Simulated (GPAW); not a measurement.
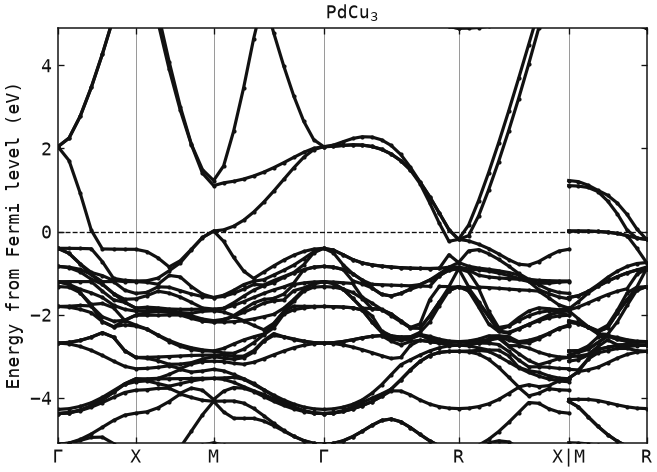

Band structure. Energies are counted from the Fermi level.

What lattice type does the k path imply?

Answer. A simple cubic lattice: the path Γ–X–M–Γ–R–X|M–R runs through the special points of its Brillouin zone.

The material is PdCu3, space group Pm-3m (No. 221), 4 atoms in the cell; cubic a = 3.690 Å.

GPAW 26.7.0; PBEsol, PAW data sets generated in the run's folder for this functional, no spin polarisation, no spin-orbit coupling, 7×7×7 k mesh, 600 eV cutoff, Fermi-Dirac smearing of 0.05 eV.

Does this material conduct, going by its bands?

Answer. A metal: bands cross the Fermi level along this path.

The k mesh is thin for a metal, so its Fermi level is uncertain. The cell is at −3 GPa in this functional. Bands are joined in order of energy, so crossings between the computed points show as kinks or gaps.

Run time: the PBEsol band structure behind this (4 atoms in its input) needed 1.7 min of wall time on one thread of Arm Neoverse V2. The host was shared, so the time is rough.
